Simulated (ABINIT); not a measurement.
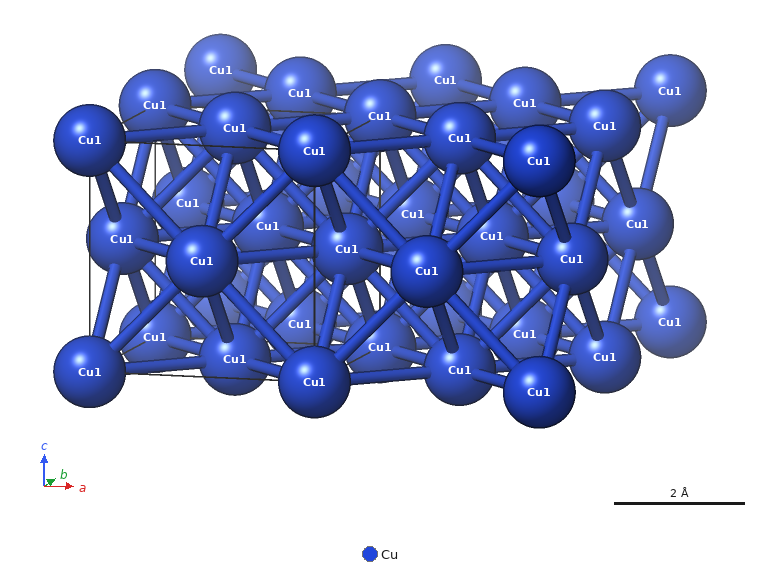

*The structure (ball-and-stick view of the cell 4 times as large as that of the calculation, set on its symmetry axes, repeated 2 × 2 × 1, seen slightly off an axis; atoms are numbered from 1 in the order of the input). An atom can appear more than once, as a periodic image.*

**Phonons q calculation, with input and output: Cu**

System: Cu (Fm-3m, 1 atom in the cell).
Method: Kohn-Sham DFT of a periodic cell, LDA, PseudoDojo NC SR LDA v0.4.1 standard, no spin polarisation (ABINIT 10.8.3).

The structure derives from an entry of the Crystallography Open Database.

### Input
```
ndtset 2

pp_dirpath "./"
pseudos "Cu.upf"

acell 3*1.0
rprim
     0.0000000000     3.4156799703     3.4156799703
     3.4156799703     0.0000000000     3.4156799703
     3.4156799703     3.4156799703     0.0000000000
ntypat 1
znucl 29
natom 1
typat 1
xred
            0.0            0.0            0.0

ecut 46.0

ngkpt 16 16 16
nshiftk 1
shiftk 0.0 0.0 0.0

ixc 7

nband 18
occopt 4
tsmear 0.1 eV

nstep 80

prteig 0
prtebands 0
prtwf 0
prtden 0
prtpot 0

kptopt1 1
tolvrs1 1.0e-15
prtwf1 1
tolwfr1 1.0e-14
nbdbuf1 4
nline1 6

rfphon2 1
rfatpol2 1 1
rfdir2 1 1 1
getwfk2 1
kptopt2 3
nqpt2 1
qpt2 1/2 1/2 1/2
tolvrs2 1.0e-9
```

Machine: 4 threads of Intel Xeon (Granite Rapids), 192 GiB of memory available, shared host.

Launch command:
```bash
mpirun --bind-to none -np 4 abinit run.abi > log 2>&1
```

### Output
```
.Version 10.8.3 of ABINIT
 DATASET    1 : space group Fm -3 m (#225); Bravais cF (face-center cubic)
================================================================================
 Values of the parameters that define the memory need for DATASET  1.
     intxc =       0    ionmov =       0      iscf =       7    lmnmax =       6
     lnmax =       6     mgfft =      30  mpssoang =       3    mqgrid =    3001
     natom =       1  nloc_mem =       1    nspden =       1   nspinor =       1
    nsppol =       1      nsym =      48    n1xccc =    2501    ntypat =       1
    occopt =       4   xclevel =       1
       mpw =        1219          nfft =       27000          nkpt =         145
================================================================================
================================================================================

 DATASET    2 : space group Fm -3 m (#225); Bravais cF (face-center cubic)
================================================================================
 Values of the parameters that define the memory need for DATASET  2 (RF).
     intxc =       0      iscf =       7    lmnmax =       6     lnmax =       6
     mgfft =      30  mpssoang =       3    mqgrid =    3001     natom =       1
  nloc_mem =       1    nspden =       1   nspinor =       1    nsppol =       1
      nsym =      48    n1xccc =    2501    ntypat =       1    occopt =       4
   xclevel =       1
      nfft =       27000          nkpt =        4096
================================================================================
================================================================================

--------------------------------------------------------------------------------
------------- Echo of variables that govern the present computation ------------
--------------------------------------------------------------------------------
 -outvars: echo values of preprocessed input variables --------
            acell      1.0000000000E+00  1.0000000000E+00  1.0000000000E+00 Bohr
              amu      6.35460000E+01
             ecut      4.60000000E+01 Hartree
           getwfk1          0
           getwfk2          1
                       outvar_i_n : Printing only first  50 k-points.
              ixc           7
           jdtset        1    2
                       outvar_i_n : Printing only first  50 k-points.
           kptopt1          1
           kptopt2          3
         kptrlatt       16    0    0      0   16    0      0    0   16
          kptrlen      7.72880150E+01
            natom           1
            nband1         18
            nband2         18
           nbdbuf1          4
           nbdbuf2          2
           ndtset           2
            ngfft          30      30      30
             nkpt1        145
             nkpt2       4096
            nline1          6
            nline2          4
             nqpt1          0
             nqpt2          1
            nstep          80
             nsym          48
           ntypat           1
                       prtocc : prtvol=0, do not print more k-points.
                       prtocc : prtvol=0, do not print more k-points.
           occopt           4
        optdriver1          0
        optdriver2          1
           prtden           0
        prtebands           0
           prteig           0
            prtwf1          1
            prtwf2          0
              qpt1     0.00000000E+00  0.00000000E+00  0.00000000E+00
              qpt2     5.00000000E-01  5.00000000E-01  5.00000000E-01
           rfphon1          0
           rfphon2          1
            rprim      0.0000000000E+00  3.4156799703E+00  3.4156799703E+00
                       3.4156799703E+00  0.0000000000E+00  3.4156799703E+00
                       3.4156799703E+00  3.4156799703E+00  0.0000000000E+00
          spgroup         225
           tolvrs1     1.00000000E-15
           tolvrs2     1.00000000E-09
           tolwfr1     1.00000000E-14
           tolwfr2     0.00000000E+00
           tsmear      3.67493222E-03 Hartree
            typat      1
                       outvars : Printing only first  50 k-points.
            znucl       29.00000

================================================================================

 chkinp: Checking input parameters for consistency, jdtset=   1.

 chkinp: Checking input parameters for consistency, jdtset=   2.

================================================================================
== DATASET  1 ==================================================================

--- !DatasetInfo
iteration_state: {dtset: 1, }
dimensions: {natom: 1, nkpt: 145, mband: 18, nsppol: 1, nspinor: 1, nspden: 1, mpw: 1219, }
cutoff_energies: {ecut:  46.0, pawecutdg:  -1.0, }
electrons: {nelect:   1.90000000E+01, charge:   0.00000000E+00, occopt:   4.00000000E+00, tsmear:   3.67493222E-03, }
meta: {optdriver: 0, ionmov: 0, optcell: 0, iscf: 7, paral_kgb: 0, }
...

 Exchange-correlation functional for the present dataset will be:
  LDA: Perdew-Wang 92 LSD fit to Ceperley-Alder data - ixc=7
  J.P.Perdew and Y.Wang, PRB 45, 13244 (1992)

 Real(R)+Recip(G) space primitive vectors, cartesian coordinates (Bohr,Bohr^-1):
 R(1)=  0.0000000  3.4156800  3.4156800  G(1)= -0.1463837  0.1463837  0.1463837
 R(2)=  3.4156800  0.0000000  3.4156800  G(2)=  0.1463837 -0.1463837  0.1463837
 R(3)=  3.4156800  3.4156800  0.0000000  G(3)=  0.1463837  0.1463837 -0.1463837
 Unit cell volume ucvol=  7.9700586E+01 bohr^3
 Angles (23,13,12)=  6.00000000E+01  6.00000000E+01  6.00000000E+01 degrees

 getcut: wavevector=  0.0000  0.0000  0.0000  ngfft=  30  30  30
         ecut(hartree)=     46.000   => boxcut(ratio)=   2.03642

--- Pseudopotential description ------------------------------------------------
- pspini: atom type   1  psp file is ./Cu.upf
  29.00000  19.00000  180309                  znucl, zion, pspdat
12 -1012 2 -1 1456                            pspcod,pspxc,lmax,lloc,mmax
     nproj     2     2     2

   4.13404248E+02                                ecore*ucvol(ha*bohr**3)
--------------------------------------------------------------------------------

================================================================================

--- !BeginCycle
iteration_state: {dtset: 1, }
solver: {iscf: 7, nstep: 80, nline: 6, wfoptalg: 0, }
tolerances: {tolwfr: 1.00E-14, tolvrs: 1.00E-15, }
...

     iter   Etot(hartree)      deltaE(h)  residm     vres2
 ETOT  1  -189.33151800930    -1.893E+02 1.940E-01 3.071E+02
 ETOT  2  -189.21354053243     1.180E-01 6.031E-05 8.045E+02
 ETOT  3  -189.46036584588    -2.468E-01 6.426E-03 2.229E+00
 ETOT  4  -189.46097665753    -6.108E-04 9.906E-06 1.279E-01
 ETOT  5  -189.46101346514    -3.681E-05 8.774E-07 2.786E-04
 ETOT  6  -189.46101352914    -6.400E-08 5.184E-09 9.386E-05
 ETOT  7  -189.46101355615    -2.701E-08 5.309E-10 1.546E-06
 ETOT  8  -189.46101355660    -4.426E-10 1.229E-11 1.986E-09
 ETOT  9  -189.46101355660    -4.462E-12 1.574E-14 8.147E-12
 ETOT 10  -189.46101355660    -1.023E-12 9.099E-15 1.032E-13
 ETOT 11  -189.46101355660     9.663E-13 8.985E-15 8.879E-16

 At SCF step   11  max residual=  8.98E-15 < tolwfr=  1.00E-14 AND vres2   =  8.88E-16 < tolvrs=  1.00E-15 =>converged.

 Cartesian components of stress tensor (hartree/bohr^3)
  sigma(1 1)=  4.39782347E-04  sigma(3 2)=  0.00000000E+00
  sigma(2 2)=  4.39782347E-04  sigma(3 1)=  0.00000000E+00
  sigma(3 3)=  4.39782347E-04  sigma(2 1)=  0.00000000E+00

--- !ResultsGS
iteration_state: {dtset: 1, }
comment   : Summary of ground state results
lattice_vectors:
- [  0.0000000,   3.4156800,   3.4156800, ]
- [  3.4156800,   0.0000000,   3.4156800, ]
- [  3.4156800,   3.4156800,   0.0000000, ]
lattice_lengths: [   4.83050,    4.83050,    4.83050, ]
lattice_angles: [ 60.000,  60.000,  60.000, ] # degrees, (23, 13, 12)
lattice_volume:   7.9700586E+01
convergence: {deltae:  9.663E-13, res2:  8.879E-16, residm:  8.985E-15, diffor: null, }
etotal    :  -1.89461014E+02
entropy   :   0.00000000E+00
fermie    :   3.48897836E-01
cartesian_stress_tensor: # hartree/bohr^3
- [  4.39782347E-04,   0.00000000E+00,   0.00000000E+00, ]
- [  0.00000000E+00,   4.39782347E-04,   0.00000000E+00, ]
- [  0.00000000E+00,   0.00000000E+00,   4.39782347E-04, ]
pressure_GPa:  -1.2939E+01
xred      :
- [  0.0000E+00,   0.0000E+00,   0.0000E+00, Cu]
cartesian_forces: # hartree/bohr
- [ -0.00000000E+00,  -0.00000000E+00,  -0.00000000E+00, ]
force_length_stats: {min:   0.00000000E+00, max:   0.00000000E+00, mean:   0.00000000E+00, }
...

 Integrated electronic density in atomic spheres:
 ------------------------------------------------
 Atom  Sphere_radius  Integrated_density
    1        2.00000         17.35713801
================================================================================

 ----iterations are completed or convergence reached----

 Mean square residual over all n,k,spin=   12.137E-16; max=  89.847E-16
 reduced coordinates (array xred) for    1 atoms
       0.000000000000      0.000000000000      0.000000000000
 rms dE/dt=  0.0000E+00; max dE/dt=  0.0000E+00; dE/dt below (all hartree)
    1       0.000000000000      0.000000000000      0.000000000000

 cartesian coordinates (angstrom) at end:
    1      0.00000000000000     0.00000000000000     0.00000000000000

 cartesian forces (hartree/bohr) at end:
    1     -0.00000000000000    -0.00000000000000    -0.00000000000000
 frms,max,avg= 0.0000000E+00 0.0000000E+00   0.000E+00  0.000E+00  0.000E+00 h/b

 cartesian forces (eV/Angstrom) at end:
    1     -0.00000000000000    -0.00000000000000    -0.00000000000000
 frms,max,avg= 0.0000000E+00 0.0000000E+00   0.000E+00  0.000E+00  0.000E+00 e/A
 length scales=  1.000000000000  1.000000000000  1.000000000000 bohr
              =  0.529177210544  0.529177210544  0.529177210544 angstroms
 Fermi (or HOMO) energy (hartree) =   0.34890   Average Vxc (hartree)=  -0.50909
 Eigenvalues (hartree) for nkpt= 145  k points:
 kpt#   1, nband= 18, wtk=  0.00024, kpt=  0.0000  0.0000  0.0000 (reduced coord)
  -3.75697   -2.20562   -2.20562   -2.20562    0.00275    0.23959    0.23959    0.23959
   0.27130    0.27130    1.18545    1.27265    1.27265    1.27265    1.36492    1.36492
   1.36492    1.51352
      occupation numbers for kpt#   1
   2.00000    2.00000    2.00000    2.00000    2.00000    2.00000    2.00000    2.00000
   2.00000    2.00000    0.00000    0.00000    0.00000    0.00000    0.00000    0.00000
   0.00000    0.00000
 prteigrs : prtvol=0 or 1, do not print more k-points.

--- !EnergyTerms
iteration_state     : {dtset: 1, }
comment             : Components of total free energy in Hartree
kinetic             :  8.68150821381402E+01
hartree             :  5.62929876418810E+01
xc                  : -2.30264007536538E+01
Ewald energy        : -1.21142438924813E+02
psp_core            :  5.18696622548416E+00
local_psp           : -1.60032643405780E+02
non_local_psp       : -3.35545713611776E+01
internal            : -1.89461018439918E+02
'-kT*entropy'       :  4.88331642472836E-06
total_energy        : -1.89461013556602E+02
total_energy_eV     : -5.15549681844373E+03
band_energy         : -1.81254953326603E+01
...

 Cartesian components of stress tensor (hartree/bohr^3)
  sigma(1 1)=  4.39782347E-04  sigma(3 2)=  0.00000000E+00
  sigma(2 2)=  4.39782347E-04  sigma(3 1)=  0.00000000E+00
  sigma(3 3)=  4.39782347E-04  sigma(2 1)=  0.00000000E+00

-Cartesian components of stress tensor (GPa)         [Pressure= -1.2939E+01 GPa]
- sigma(1 1)=  1.29388434E+01  sigma(3 2)=  0.00000000E+00
- sigma(2 2)=  1.29388434E+01  sigma(3 1)=  0.00000000E+00
- sigma(3 3)=  1.29388434E+01  sigma(2 1)=  0.00000000E+00

================================================================================
== DATASET  2 ==================================================================

--- !DatasetInfo
iteration_state: {dtset: 2, }
dimensions: {natom: 1, nkpt: 4096, mband: 18, nsppol: 1, nspinor: 1, nspden: 1, mpw: 1243, }
cutoff_energies: {ecut:  46.0, pawecutdg:  -1.0, }
electrons: {nelect:   1.90000000E+01, charge:   0.00000000E+00, occopt:   4.00000000E+00, tsmear:   3.67493222E-03, }
meta: {optdriver: 1, rfphon: 1, }
...

 mkfilename : getwfk/=0, take file _WFK from output of DATASET   1.

 Exchange-correlation functional for the present dataset will be:
  LDA: Perdew-Wang 92 LSD fit to Ceperley-Alder data - ixc=7
  J.P.Perdew and Y.Wang, PRB 45, 13244 (1992)

 Real(R)+Recip(G) space primitive vectors, cartesian coordinates (Bohr,Bohr^-1):
 R(1)=  0.0000000  3.4156800  3.4156800  G(1)= -0.1463837  0.1463837  0.1463837
 R(2)=  3.4156800  0.0000000  3.4156800  G(2)=  0.1463837 -0.1463837  0.1463837
 R(3)=  3.4156800  3.4156800  0.0000000  G(3)=  0.1463837  0.1463837 -0.1463837
 Unit cell volume ucvol=  7.9700586E+01 bohr^3
 Angles (23,13,12)=  6.00000000E+01  6.00000000E+01  6.00000000E+01 degrees
 setup1 : take into account q-point for computing boxcut.

 getcut: wavevector=  0.5000  0.5000  0.5000  ngfft=  30  30  30
         ecut(hartree)=     46.000   => boxcut(ratio)=   1.96694

--- Pseudopotential description ------------------------------------------------
- pspini: atom type   1  psp file is ./Cu.upf
  29.00000  19.00000  180309                  znucl, zion, pspdat
12 -1012 2 -1 1456                            pspcod,pspxc,lmax,lloc,mmax
     nproj     2     2     2

--------------------------------------------------------------------------------

 ==>  initialize data related to q vector <==

 The list of irreducible perturbations for this q vector is:
    1)    idir= 1    ipert=   1

================================================================================

 The perturbation idir=   2  ipert=   1 is
 symmetric of a previously calculated perturbation.
 So, its SCF calculation is not needed.

 The perturbation idir=   3  ipert=   1 is
 symmetric of a previously calculated perturbation.
 So, its SCF calculation is not needed.

--------------------------------------------------------------------------------
 Perturbation wavevector (in red.coord.)   0.500000  0.500000  0.500000
 Perturbation : displacement of atom   1   along direction   1
 Found     2 symmetries that leave the perturbation invariant.
 symkpt : the number of k-points, thanks to the symmetries,
 is reduced to  2176 .

--------------------------------------------------------------------------------

--------------------------------------------------------------------------------

 dfpt_looppert : total number of electrons, from k and k+q
  fully or partially occupied states are    1.900000E+01 and    1.900000E+01.
 Initialisation of the first-order wave-functions :
  ireadwf=   0

--- !BeginCycle
iteration_state: {dtset: 2, }
solver: {iscf: 7, nstep: 80, nline: 4, wfoptalg: 0, }
tolerances: {tolvrs: 1.00E-09, }
...

     iter   2DEtotal(Ha)        deltaE(Ha) residm    vres2
-ETOT  1   3.9993511445730     -1.233E+04 6.525E+01 4.759E+02
 ETOT  2   2.1365351328598     -1.863E+00 1.787E+01 1.381E+02
 ETOT  3   2.1134595879932     -2.308E-02 8.931E+00 2.510E-01
 ETOT  4   2.1134265276535     -3.306E-05 1.248E+01 1.899E-01
 ETOT  5   2.1135077438842      8.122E-05 3.967E+00 4.512E-01
 ETOT  6   2.1133908870263     -1.169E-04 1.913E+01 1.591E-03
 ETOT  7   2.1133905974923     -2.895E-07 6.213E+00 7.681E-06
 ETOT  8   2.1133905954532     -2.039E-09 1.583E+01 5.020E-07
 ETOT  9   2.1133905954041     -4.911E-11 3.929E-01 1.672E-08
 ETOT 10   2.1133905952258     -1.783E-10 1.431E+00 3.255E-08
 ETOT 11   2.1133905950167     -2.092E-10 2.665E-01 2.821E-11

 At SCF step   11       vres2   =  2.82E-11 < tolvrs=  1.00E-09 =>converged.
================================================================================

 ----iterations are completed or convergence reached----

 Mean square residual over all n,k,spin=   24.017E-06; max=  26.649E-02

 2DEtotal=    0.2113390595E+01 Ha. Also 2DEtotal=    0.575082877696E+02 eV
    (2DErelax=   -1.2327439139E+04 Ha. 2DEnonrelax=    1.2329552530E+04 Ha)
    (  non-var. 2DEtotal :    2.1133885442E+00 Ha)

================================================================================

 ---- first-order wavefunction calculations are completed ----

 ==> Compute Derivative Database <==

  Dynamical matrix, in cartesian coordinates,
   if specified in the inputs, asr has been imposed
     j1       j2             matrix element
  dir pert dir pert     real part    imaginary part

   1    1   1    1         0.0599057423         0.0000000042
   1    1   2    1         0.0306664751        -0.0000000042
   1    1   3    1         0.0306664751        -0.0000000042

   2    1   1    1         0.0306664751        -0.0000000042
   2    1   2    1         0.0599057423         0.0000000042
   2    1   3    1         0.0306664751        -0.0000000042

   3    1   1    1         0.0306664751        -0.0000000042
   3    1   2    1         0.0306664751        -0.0000000042
   3    1   3    1         0.0599057423         0.0000000042

  Phonon wavevector (reduced coordinates) :  0.50000  0.50000  0.50000
 Phonon energies in Hartree :
   5.024109E-04  5.024109E-04  1.023049E-03
 Phonon frequencies in cm-1    :
   1.102665E+02  1.102665E+02  2.245333E+02

== END DATASET(S) ==============================================================
================================================================================

 -outvars: echo values of variables after computation  --------
            acell      1.0000000000E+00  1.0000000000E+00  1.0000000000E+00 Bohr
           etotal1    -1.8946101356E+02
           etotal2     2.1133905950E+00
            fcart1    -0.0000000000E+00 -0.0000000000E+00 -0.0000000000E+00
            fcart2     0.0000000000E+00  0.0000000000E+00  0.0000000000E+00
            rprim      0.0000000000E+00  3.4156799703E+00  3.4156799703E+00
                       3.4156799703E+00  0.0000000000E+00  3.4156799703E+00
                       3.4156799703E+00  3.4156799703E+00  0.0000000000E+00
           strten1     4.3978234712E-04  4.3978234712E-04  4.3978234712E-04
                       0.0000000000E+00  0.0000000000E+00  0.0000000000E+00
           strten2     0.0000000000E+00  0.0000000000E+00  0.0000000000E+00
                       0.0000000000E+00  0.0000000000E+00  0.0000000000E+00
 Calculation completed.
```

### Summary

```tsv
quantity	value
outcome	converged
space group (tolerance 0.01 Å)	Fm-3m (225)
electrons treated	19
free energy	−5155.4968 eV
Fermi energy	9.494 eV
gap on the k-point mesh	none (metallic)
pressure	−12.94 GPa
largest force (length of the vector)	under 0.001 eV/Å
wall time	3.7 min (CPU time 15 min)
peak memory	2.6 GiB
```

### Notes

Further notes kept with the run: chneut/=0 not allowed with q/=0 => chneut reset to 0 locally; asr/=0 not allowed with q/=0 => asr reset to 0 locally. The cell is under a tension of 12.9 GPa at this level, so it is not at its volume of zero pressure.
